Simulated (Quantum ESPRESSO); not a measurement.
WS2: band-structure run

System: WS2 (R3m, 3 atoms in the cell).
Method: Kohn-Sham DFT of a periodic cell, LDA, GBRV 1.5 LDA, no spin polarisation (Quantum ESPRESSO 7.5).

The structure derives from an entry of the Crystallography Open Database.

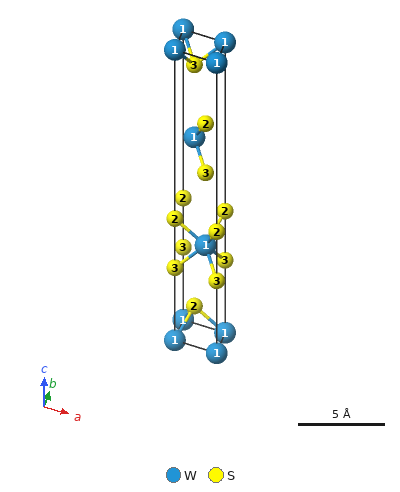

Figure 1. The structure (ball-and-stick view of the cell 3 times as large as that of the calculation, set on its symmetry axes, seen at an oblique angle; atoms are numbered from 1 in the order of the input). An atom can appear more than once, as a periodic image. Near neighbours in the periodic cell (some may lie outside the picture): W has 6 S at 2.39 to 2.42 Å; S has 3 W at 2.39 to 2.42 Å.

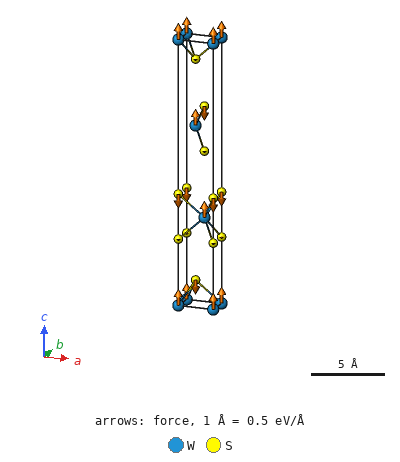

Figure 2. Forces on the atoms as orange arrows (ball-and-stick view of the cell 3 times as large as that of the calculation, set on its symmetry axes, seen slightly off an axis). The largest act on W1 (0.59 eV/Å); S2 (0.52 eV/Å). Atoms are counted from 1 in the order of the input and aren't labelled in the picture. The geometry is not a stationary point of this energy.

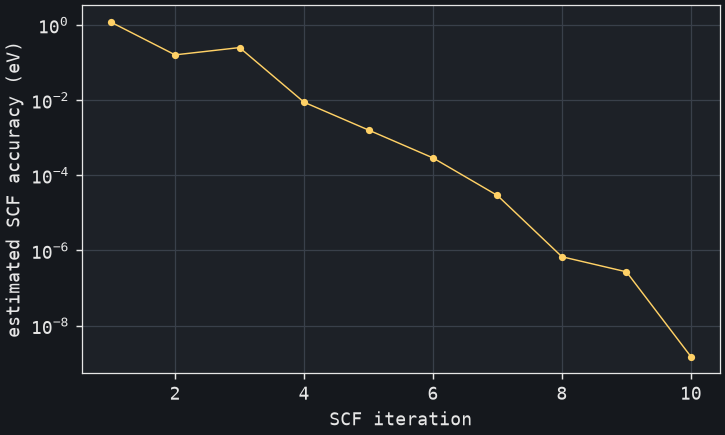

Figure 3. Convergence of the self-consistent field: estimated SCF accuracy against the iteration. The field takes 10 iterations in all.

The input and output of the run follow.

## The input
```
&CONTROL
  calculation = 'scf'
  prefix = 'pwscf'
  outdir = './tmp'
  pseudo_dir = './pseudo'
  tprnfor = .true.
  tstress = .true.
  disk_io = 'low'
/
&SYSTEM
  ibrav = 0
  celldm(1) = 8
  nat = 3
  ntyp = 2
  ecutwfc = 56
  ecutrho = 448
  nbnd = 20
  occupations = 'smearing'
  smearing = 'fd'
  degauss = 0.00367493
/
&ELECTRONS
  conv_thr = 6d-10
  electron_maxstep = 120
  mixing_beta = 0.5
/
ATOMIC_SPECIES
W    183.8400 w_lda_v1.2.uspp.F.UPF
S     32.0600 s_lda_v1.4.uspp.F.UPF
CELL_PARAMETERS alat
  0.3729846938480   0.2153428134085   1.4558765018392
 -0.3729846938480   0.2153428134085   1.4558765018392
  0.0000000000000  -0.4306856267933   1.4558765018392
ATOMIC_POSITIONS crystal
W      0.0000000000    0.0000000000    0.0000000000
S      0.5810000000    0.5810000000    0.5810000000
S      0.7503000000    0.7503000000    0.7503000000
K_POINTS automatic
10 10 10 0 0 0
```

## File bands.in
```
&CONTROL
  calculation = 'bands'
  prefix = 'pwscf'
  outdir = './tmp'
  pseudo_dir = './pseudo'
  disk_io = 'low'
  verbosity = 'high'
/
&SYSTEM
  ibrav = 0
  celldm(1) = 8
  nat = 3
  ntyp = 2
  ecutwfc = 56
  ecutrho = 448
  nbnd = 20
  occupations = 'smearing'
  smearing = 'fd'
  degauss = 0.00367493
/
&ELECTRONS
  conv_thr = 1d-08
  electron_maxstep = 120
  mixing_beta = 0.5
  diago_full_acc = .true.
  startingwfc = 'random'
/
ATOMIC_SPECIES
W    183.8400 w_lda_v1.2.uspp.F.UPF
S     32.0600 s_lda_v1.4.uspp.F.UPF
CELL_PARAMETERS alat
  0.3729846938480   0.2153428134085   1.4558765018392
 -0.3729846938480   0.2153428134085   1.4558765018392
  0.0000000000000  -0.4306856267933   1.4558765018392
ATOMIC_POSITIONS crystal
W      0.0000000000    0.0000000000    0.0000000000
S      0.5810000000    0.5810000000    0.5810000000
S      0.7503000000    0.7503000000    0.7503000000
K_POINTS crystal
60
 0.0000000000  0.0000000000  0.0000000000 1
 0.0555555556  0.0000000000  0.0000000000 1
 0.1111111111  0.0000000000  0.0000000000 1
 0.1666666667  0.0000000000  0.0000000000 1
 0.2222222222  0.0000000000  0.0000000000 1
 0.2777777778  0.0000000000  0.0000000000 1
 0.3333333333  0.0000000000  0.0000000000 1
 0.3888888889  0.0000000000  0.0000000000 1
 0.4444444444  0.0000000000  0.0000000000 1
 0.5000000000  0.0000000000  0.0000000000 1
 0.5000000000  0.0362504274 -0.0362504274 1
 0.5000000000  0.0725008547 -0.0725008547 1
 0.5000000000  0.1087512821 -0.1087512821 1
 0.5000000000  0.1450017095 -0.1450017095 1
 0.5000000000  0.1812521368 -0.1812521368 1
 0.8187478632  0.5000000000  0.1812521368 1
 0.7868730768  0.5000000000  0.2131269232 1
 0.7549982905  0.5000000000  0.2450017095 1
 0.7231235042  0.5000000000  0.2768764958 1
 0.6912487179  0.5000000000  0.3087512821 1
 0.6593739316  0.5000000000  0.3406260684 1
 0.6274991453  0.5000000000  0.3725008547 1
 0.5956243589  0.5000000000  0.4043756411 1
 0.5637495726  0.5000000000  0.4362504274 1
 0.5318747863  0.5000000000  0.4681252137 1
 0.5000000000  0.5000000000  0.5000000000 1
 0.3333333333  0.3333333333  0.3333333333 1
 0.1666666667  0.1666666667  0.1666666667 1
 0.0000000000  0.0000000000  0.0000000000 1
 0.0309660062  0.0000000000 -0.0309660062 1
 0.0619320124  0.0000000000 -0.0619320124 1
 0.0928980187  0.0000000000 -0.0928980187 1
 0.1238640249  0.0000000000 -0.1238640249 1
 0.1548300311  0.0000000000 -0.1548300311 1
 0.1857960373  0.0000000000 -0.1857960373 1
 0.2167620435  0.0000000000 -0.2167620435 1
 0.2477280498  0.0000000000 -0.2477280498 1
 0.2786940560  0.0000000000 -0.2786940560 1
 0.3096600622  0.0000000000 -0.3096600622 1
 0.3406260684  0.0000000000 -0.3406260684 1
 0.6593739316  0.3406260684  0.0000000000 1
 0.6274991453  0.3725008547  0.0000000000 1
 0.5956243589  0.4043756411  0.0000000000 1
 0.5637495726  0.4362504274  0.0000000000 1
 0.5318747863  0.4681252137  0.0000000000 1
 0.5000000000  0.5000000000  0.0000000000 1
 0.6593739316  0.6593739316  0.1812521368 1
 0.6434365384  0.6434365384  0.2131269232 1
 0.6274991453  0.6274991453  0.2450017095 1
 0.6115617521  0.6115617521  0.2768764958 1
 0.5956243589  0.5956243589  0.3087512821 1
 0.5796869658  0.5796869658  0.3406260684 1
 0.5637495726  0.5637495726  0.3725008547 1
 0.5478121795  0.5478121795  0.4043756411 1
 0.5318747863  0.5318747863  0.4362504274 1
 0.5159373932  0.5159373932  0.4681252137 1
 0.5000000000  0.5000000000  0.5000000000 1
 0.5000000000  0.0000000000  0.0000000000 1
 0.6593739316  0.1703130342  0.1703130342 1
 0.8187478632  0.3406260684  0.3406260684 1
```

Launch command:
```bash
OMP_NUM_THREADS=1 mpirun -n 2 pw.x -nk 2 -in pw.in > pw.out
OMP_NUM_THREADS=1 mpirun -n 2 pw.x -nk 2 -in bands.in > bands.out
```

## Output
```
This program is part of the open-source Quantum ESPRESSO suite
     for quantum simulation of materials; please cite
         "P. Giannozzi et al., J. Phys.:Condens. Matter 21 395502 (2009);
         "P. Giannozzi et al., J. Phys.:Condens. Matter 29 465901 (2017);
         "P. Giannozzi et al., J. Chem. Phys. 152 154105 (2020);
          URL
     in publications or presentations arising from this work. More details at

     Message from routine setup:
     using ibrav=0 with symmetry is DISCOURAGED, use correct ibrav instead

     K-points division:     npool     =       2
     Subspace diagonalization in iterative solution of the eigenvalue problem:
     a serial algorithm will be used

     G-vector sticks info
     --------------------
     sticks:   dense  smooth     PW     G-vecs:    dense   smooth      PW
     Sum        2491    1251    417                57493    20353    3859

     Using Slab Decomposition

     bravais-lattice index     =            0
     lattice parameter (alat)  =       8.0000  a.u.
     unit-cell volume          =     359.2255 (a.u.)^3
     number of atoms/cell      =            3
     number of atomic types    =            2
     number of electrons       =        26.00
     number of Kohn-Sham states=           20
     kinetic-energy cutoff     =      56.0000  Ry
     charge density cutoff     =     448.0000  Ry
     scf convergence threshold =      6.0E-10
     mixing beta               =       0.5000
     number of iterations used =            8  plain     mixing
     Exchange-correlation=  SLA  PZ   NOGX NOGC
                           (   1   1   0   0   0   0   0)

     celldm(1)=   8.000000  celldm(2)=   0.000000  celldm(3)=   0.000000
     celldm(4)=   0.000000  celldm(5)=   0.000000  celldm(6)=   0.000000

     crystal axes: (cart. coord. in units of alat)
               a(1) = (   0.372985   0.215343   1.455877 )
               a(2) = (  -0.372985   0.215343   1.455877 )
               a(3) = (   0.000000  -0.430686   1.455877 )

     reciprocal axes: (cart. coord. in units 2 pi/alat)
               b(1) = (  1.340538  0.773960  0.228957 )
               b(2) = ( -1.340538  0.773960  0.228957 )
               b(3) = (  0.000000 -1.547919  0.228957 )

     PseudoPot. # 1 for W  read from file:
     w_lda_v1.2.uspp.F.UPF
     Pseudo is Ultrasoft + core correction, Zval = 14.0
     Generated by new atomic code, or converted to UPF format
     Using radial grid of  923 points,  8 beta functions with:
                l(1) =   0
                l(2) =   0
                l(3) =   0
                l(4) =   1
                l(5) =   1
                l(6) =   2
                l(7) =   2
                l(8) =   3
     Q(r) pseudized with  6 coefficients,  rinner =    1.350   1.350   1.350
                                                       1.350   1.350   1.350
                                                       1.350

     PseudoPot. # 2 for S  read from file:
     s_lda_v1.4.uspp.F.UPF
     Pseudo is Ultrasoft + core correction, Zval =  6.0
     Generated by new atomic code, or converted to UPF format
     Using radial grid of  907 points,  6 beta functions with:
                l(1) =   0
                l(2) =   0
                l(3) =   1
                l(4) =   1
                l(5) =   2
                l(6) =   2
     Q(r) pseudized with  8 coefficients,  rinner =    1.300   1.300   1.300
                                                       1.300   1.300

     atomic species   valence    mass     pseudopotential
     W                14.00   183.84000     W ( 1.00)
     S                 6.00    32.06000     S ( 1.00)

      6 Sym. Ops. (no inversion) found

   Cartesian axes

     site n.     atom                  positions (alat units)
         1        W      tau(   1) = (   0.0000000   0.0000000   0.0000000  )
         2        S      tau(   2) = (   0.0000000   0.0000000   2.5375927  )
         3        S      tau(   3) = (   0.0000000   0.0000000   3.2770324  )

     number of k points=   116  Fermi-Dirac smearing, width (Ry)=  0.0037

     Number of k-points >= 100: set verbosity='high' to print them.

     Dense  grid:    57493 G-vectors     FFT dimensions: (  81,  81,  81)

     Smooth grid:    20353 G-vectors     FFT dimensions: (  60,  60,  60)

     Initial potential from superposition of free atoms

     starting charge      25.8997, renormalised to      26.0000

     negative rho (up, down):  6.111E-02 0.000E+00
     Starting wfcs are   21 randomized atomic wfcs

     Self-consistent Calculation

     iteration #  1     ecut=    56.00 Ry     beta= 0.50
     Davidson diagonalization with overlap
     ethr =  1.00E-02,  avg # of iterations =  5.6

     Threshold (ethr) on eigenvalues was too large:
     Diagonalizing with lowered threshold

     Davidson diagonalization with overlap
     ethr =  2.90E-04,  avg # of iterations =  4.9

     negative rho (up, down):  6.316E-02 0.000E+00

     total energy              =    -207.60141222 Ry
     estimated scf accuracy    <       0.09005189 Ry

     iteration #  2     ecut=    56.00 Ry     beta= 0.50
     Davidson diagonalization with overlap
     ethr =  3.46E-04,  avg # of iterations =  2.1

     negative rho (up, down):  6.474E-02 0.000E+00

     total energy              =    -207.61393712 Ry
     estimated scf accuracy    <       0.01202687 Ry

     iteration #  3     ecut=    56.00 Ry     beta= 0.50
     Davidson diagonalization with overlap
     ethr =  4.63E-05,  avg # of iterations =  5.4

     negative rho (up, down):  6.518E-02 0.000E+00

     total energy              =    -207.61495587 Ry
     estimated scf accuracy    <       0.01860488 Ry

     iteration #  4     ecut=    56.00 Ry     beta= 0.50
     Davidson diagonalization with overlap
     ethr =  4.63E-05,  avg # of iterations =  1.8

     negative rho (up, down):  6.604E-02 0.000E+00

     total energy              =    -207.61770790 Ry
     estimated scf accuracy    <       0.00064426 Ry

     iteration #  5     ecut=    56.00 Ry     beta= 0.50
     Davidson diagonalization with overlap
     ethr =  2.48E-06,  avg # of iterations =  6.4

     negative rho (up, down):  6.608E-02 0.000E+00

     total energy              =    -207.61779908 Ry
     estimated scf accuracy    <       0.00011818 Ry

     iteration #  6     ecut=    56.00 Ry     beta= 0.50
     Davidson diagonalization with overlap
     ethr =  4.55E-07,  avg # of iterations =  2.4

     negative rho (up, down):  6.604E-02 0.000E+00

     total energy              =    -207.61782364 Ry
     estimated scf accuracy    <       0.00002151 Ry

     iteration #  7     ecut=    56.00 Ry     beta= 0.50
     Davidson diagonalization with overlap
     ethr =  8.27E-08,  avg # of iterations =  3.8

     negative rho (up, down):  6.594E-02 0.000E+00

     total energy              =    -207.61783249 Ry
     estimated scf accuracy    <       0.00000214 Ry

     iteration #  8     ecut=    56.00 Ry     beta= 0.50
     Davidson diagonalization with overlap
     ethr =  8.25E-09,  avg # of iterations =  4.0

     negative rho (up, down):  6.590E-02 0.000E+00

     total energy              =    -207.61783351 Ry
     estimated scf accuracy    <       0.00000005 Ry

     iteration #  9     ecut=    56.00 Ry     beta= 0.50
     Davidson diagonalization with overlap
     ethr =  2.09E-10,  avg # of iterations =  5.5

     negative rho (up, down):  6.588E-02 0.000E+00

     total energy              =    -207.61783357 Ry
     estimated scf accuracy    <       0.00000002 Ry

     iteration # 10     ecut=    56.00 Ry     beta= 0.50
     Davidson diagonalization with overlap
     ethr =  6.54E-11,  avg # of iterations =  2.1

     negative rho (up, down):  6.588E-02 0.000E+00

     End of self-consistent calculation

     Number of k-points >= 100: set verbosity='high' to print the bands.

     the Fermi energy is    11.9613 ev

!    total energy              =    -207.61783357 Ry
     estimated scf accuracy    <          1.1E-10 Ry
     smearing contrib. (-TS)   =      -0.00000004 Ry
     internal energy E=F+TS    =    -207.61783353 Ry

     The total energy is F=E-TS. E is the sum of the following terms:
     one-electron contribution =     -80.86568746 Ry
     hartree contribution      =      51.15243553 Ry
     xc contribution           =     -57.97835346 Ry
     ewald contribution        =    -119.92622815 Ry

     convergence has been achieved in  10 iterations

     negative rho (up, down):  6.588E-02 0.000E+00

     Forces acting on atoms (cartesian axes, Ry/au):

     atom    1 type  1   force =    -0.00000000    0.00000000   -0.02292367
     atom    2 type  2   force =     0.00000000    0.00000000    0.02014754
     atom    3 type  2   force =     0.00000000   -0.00000000    0.00277613

     Total force =     0.030645     Total SCF correction =     0.000020

     Computing stress (Cartesian axis) and pressure

     negative rho (up, down):  6.588E-02 0.000E+00
          total   stress  (Ry/bohr**3)                   (kbar)     P=      -33.16
  -0.00023831  -0.00000000   0.00000000          -35.06       -0.00        0.00
   0.00000000  -0.00023831   0.00000000            0.00      -35.06        0.00
   0.00000000   0.00000000  -0.00019966            0.00        0.00      -29.37

=------------------------------------------------------------------------------=
   JOB DONE.
=------------------------------------------------------------------------------=
```

## Results in brief

```json
{"quantity": "outcome", "value": "converged"}
{"quantity": "space group (tolerance 0.01 Å)", "value": "R3m (160)"}
{"quantity": "electrons treated", "value": "26"}
{"quantity": "free energy", "value": "−2824.7845 eV"}
{"quantity": "Fermi energy", "value": "11.961 eV"}
{"quantity": "gap on the k-point mesh", "value": "0.99 eV"}
{"quantity": "gap on the band path", "value": "0.94 eV"}
{"quantity": "pressure", "value": "−3.32 GPa"}
{"quantity": "largest force (length of the vector)", "value": "0.589 eV/Å"}
{"quantity": "hardware", "value": "2 threads of Arm Neoverse V2, 24 GiB of memory available, shared host"}
{"quantity": "wall time", "value": "4.5 min (CPU time 9 min)"}
{"quantity": "peak memory", "value": "0.64 GiB"}
```

## Notes

Notes on the run: negative rho. Spin–orbit coupling is left out, which matters for W.
